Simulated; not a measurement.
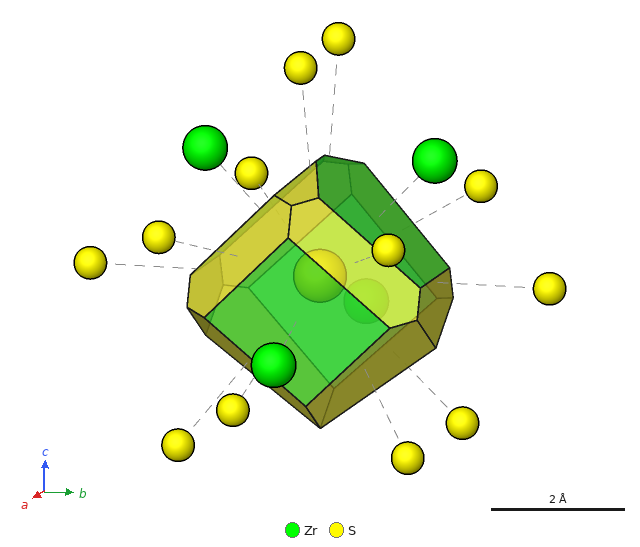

The polyhedron is the computed Voronoi (Dirichlet) cell of the central atom: each face lies in the plane that bisects the line to a neighbour. Central atom: S2 (2e) in ZrS3; faces take the colour of the neighbour behind them. Source: the end point of a relaxation with the program, DFT, PBE-D3(BJ), plane waves, PAW.

ZrS3, space group P2_1/m (No. 11), a = 5.094 Å, b = 3.611 Å, c = 8.894 Å, α = 90.00°, β = 97.05°, γ = 90.00°

| site | Wyckoff | x | y | z |
| --- | --- | --- | --- | --- |
| Zr | 2e | 0.2833 | 0.7500 | 0.6562 |
| S1 | 2e | 0.8787 | 0.7500 | 0.1644 |
| S2 | 2e | 0.2377 | 0.2500 | 0.4440 |
| S3 | 2e | 0.5291 | 0.2500 | 0.8306 |

> Give the Voronoi index ⟨n3,n4,n5,n6,…⟩ (numbers of faces with 3, 4, 5, 6 … edges).

16 faces, index ⟨0,4,6,6⟩.

> What is the volume of this Voronoi cell?

20.5 Å³, against a mean of 20.3 Å³ per atom in this structure.

> Tabulate the neighbours by distance and solid angle.

| neighbour | faces | distance (Å) | solid angle (% of sphere) |
| --- | --- | --- | --- |
| Zr | 2 | 2.60 | 27.9 |
| Zr | 2 | 2.69 | 24.4 |
| S | 4 | 3.27 | 17.6 |
| S | 2 | 3.37 | 11.5 |
| S | 2 | 3.42 | 10.6 |
| S | 1 | 3.57 | 1.1 |
| S | 3 | 3.60 | 6.9 |

Time and hardware: the PBE-D3(BJ) relaxation behind this (8 atoms in its input) took 34 s of wall time on 2 threads of AMD EPYC 7R13 (Zen 3), with a peak memory of 0.7 GiB. The command was `dft run input.yaml --threads 2 --pin off --max-ram 29491MiB --backend cpu --events-out ev --progress --plain --runs-dir out`. The host was shared, so the time is rough. The program was a development build.
